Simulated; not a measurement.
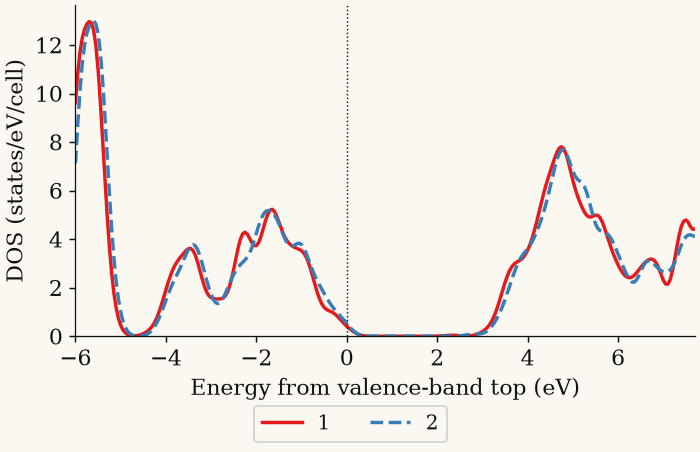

Densities of states of two runs on MnSe, space group F-43m, 4 atoms in the cell, each from its own valence-band top, built from the levels of each run's k mesh with Gaussians 0.4 eV wide, which blur the band edges.

Input of the base run:

```
crystal:
  lattice:
    - [0.0, 2.94314297, 2.94314297]
    - [5.88628594, 0.0, 5.88628594]
    - [2.94314297, 2.94314297, 0.0]
  atoms:
    - { symbol: Mn, position: [0.0, 0.0, 0.0], spin: 4.5 }
    - { symbol: Mn, position: [0.0, 0.5, 0.0], spin: -4.5 }
    - { symbol: Se, position: [0.25, 0.125, 0.25] }
    - { symbol: Se, position: [0.25, 0.625, 0.25] }
kpoints:
  mp_grid: { grid: [6, 3, 6], shift: [0, 0, 0] }
magnetization:
  spin_polarized: true
scf:
  occupations: { method: fermi_dirac, width: 0.0219 }
hamiltonian:
  pseudopotentials: { kind: paw }
  xc: r2scan
  hubbard:
    projectors: all-electron-ortho-atomic
    sites: [{ species: Mn, l: d, u_eff: 4.7 }]
basis:
  ecutwfc: 500
output:
  forces: true
  stress: true
  eigenvalues: true
```

Run as:
```bash
dft run input.yaml --threads 1 --pin off --max-ram 2560MiB --backend cpu --events-out ev --progress --plain --runs-dir out
```

The second run changes kpoints.mp_grid.shift from [0, 0, 0] to [0.5, 0.5, 0.5].

Question: Which curve is the changed run?

Answer: Curve 2. The base run has a gap of 2.32 eV on its mesh and moments of 9.9 μB in all; the changed run has a gap of 2.80 eV on its mesh and moments of 9.9 μB in all. The shifted mesh leaves out Γ and other symmetric points, so it misses a band edge and overstates the gap. The free energy falls by 0.6 meV an atom.

Cost: of two timed runs behind this (inputs of 4 atoms), the shorter took 19 s of wall time and the longer 33 s, on one thread of Intel Xeon 6975P-C (Granite Rapids). The hosts were shared, and the program was a development build.
